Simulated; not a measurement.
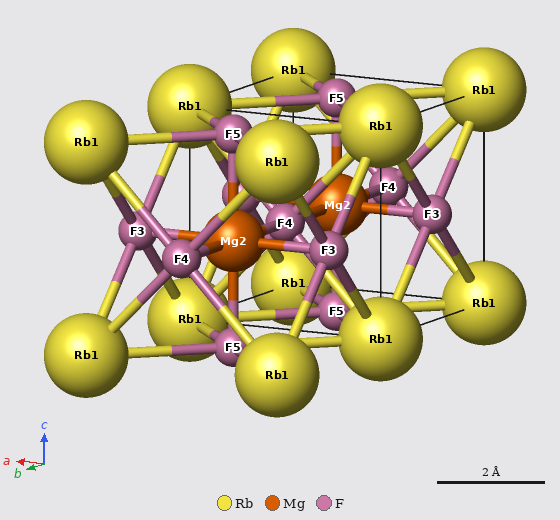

Reference structure: solid RbMgF₃ (built on the database structure type) at its r2SCAN-relaxed geometry. A ball-and-stick model of the cell of the calculation, repeated 1 × 2 × 1 with one cell outlined, seen from a free direction.

Level of theory: DFT, r2SCAN, plane waves, PAW. Settings: plane-wave cutoff 500 eV; k-point mesh 6 × 6 × 6; occupations fixed; no spin polarisation.

Now this is done to it. The cell is strained by +2.1 % along [1 1 0], −2.1 % along [1 −1 0], none along the third axis (volume 0.0 %). The atoms were relaxed with r2SCAN under that strain, and this is a single point on that geometry.

What is the effect?

Some distances before and after: F–Rb 2.870 → 2.810 to 2.931 Å. The space group (tolerance 0.01 Å) goes from Pm-3m (No. 221) to Cmmm (No. 65). Energy change: +4.1 meV per atom. The pressure goes from 0.0 to 0.1 GPa. The principal stresses (compression positive) are 2.5 GPa along [1 −1 0], 0.1 GPa along c, −2.2 GPa along [1 1 0]. All forces vanish by symmetry. The band gap goes from 8.32 to 8.29 eV.

Drawn alike, the variant:

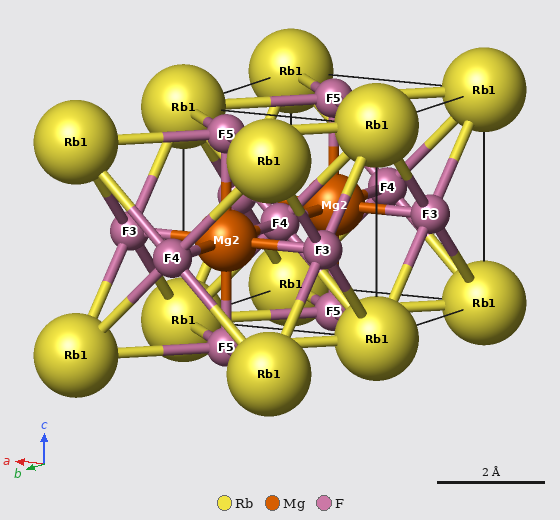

Timing: of two timed runs behind this (r2SCAN single point; inputs of 5 atoms), the shorter took 1.7 s of wall time and the longer 3.3 s, on 4 threads of Arm Neoverse V2. Launch command: `dft run input.yaml --threads 4 --pin off --max-ram 4608MiB --backend cpu --events-out ev --progress --plain --runs-dir out`. The hosts were shared, and the program was a development build.
